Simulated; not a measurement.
```cif
data_structure
_symmetry_space_group_name_H-M 'P 1'
_symmetry_Int_Tables_number 1
_cell_length_a 3.8999
_cell_length_b 3.8999
_cell_length_c 12.5902
_cell_angle_alpha 90.000
_cell_angle_beta 90.000
_cell_angle_gamma 90.000
_cell_volume 191.48
loop_
_atom_site_label
_atom_site_type_symbol
_atom_site_fract_x
_atom_site_fract_y
_atom_site_fract_z
_atom_site_occupancy
Sr1 Sr 0.50000 0.50000 0.14176 1
Sr2 Sr 0.00000 0.00000 0.64176 1
La1 La 0.00000 0.00000 0.35792 1
La2 La 0.50000 0.50000 0.85792 1
Ga1 Ga 0.00000 0.00000 0.00459 1
Ga2 Ga 0.50000 0.50000 0.50459 1
O1 O 0.00000 0.50000 0.49491 1
O2 O 0.50000 0.00000 0.99491 1
O3 O 0.50000 0.00000 0.49491 1
O4 O 0.00000 0.50000 0.99491 1
O5 O 0.50000 0.50000 0.33508 1
O6 O 0.00000 0.00000 0.83508 1
O7 O 0.00000 0.00000 0.17082 1
O8 O 0.50000 0.50000 0.67082 1
```

Space group I4mm. The cell comes from a database of computed structures, not from a measurement.

All numbers below come from an electronic-structure code, DFT PBE, scalar-relativistic, plane waves, PAW.

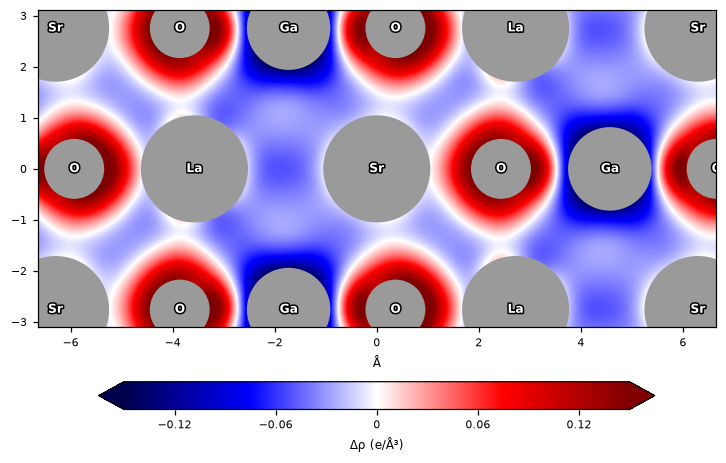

SrLaGaO4. Bonding charge density, ρ(crystal) − Σ ρ(neutral atoms): a map on the (11̄0) plane of the conventional cell, with grey discs over the atomic cores. Cores are masked to 1.0 Å (Sr), 1.0 Å (La), 0.8 Å (Ga) and 0.6 Å (O).

In a PAW calculation such maps are meaningful between the atoms, not at the nuclei.

### Read the map: where is density gained and where lost?

Ga–O (1.95 Å): Δρ is +0.03 e/Å³ at the midpoint (close to a masked core, so read it with care) (this contact isn't in the plane drawn).
La–O (2.36 Å): Δρ is +0.03 e/Å³ at the midpoint (close to a masked core, so read it with care).
O–Sr (2.43 Å): Δρ is +0.02 e/Å³ at the midpoint (close to a masked core, so read it with care).
Ga–Sr (3.25 Å): Δρ is −0.04 e/Å³ at the midpoint.
Over the whole cell, outside the masked cores, the largest gain lies at the edge of the masked core of O, and the largest loss lies at the edge of the masked core of Ga.
The rearranged charge, half the integral of |Δρ|, is about 0.28 e an atom.
Bader charges: Sr +1.55, La +2.04, Ga +1.87 and O −1.36 e.

### Does the calculation give a gap?

It is gapped, with a Kohn–Sham gap of 3.3 eV on the k-point mesh.

The run took 62 s on 2 threads of Arm Neoverse N1, with other jobs on the host, peak memory 0.47 GiB.
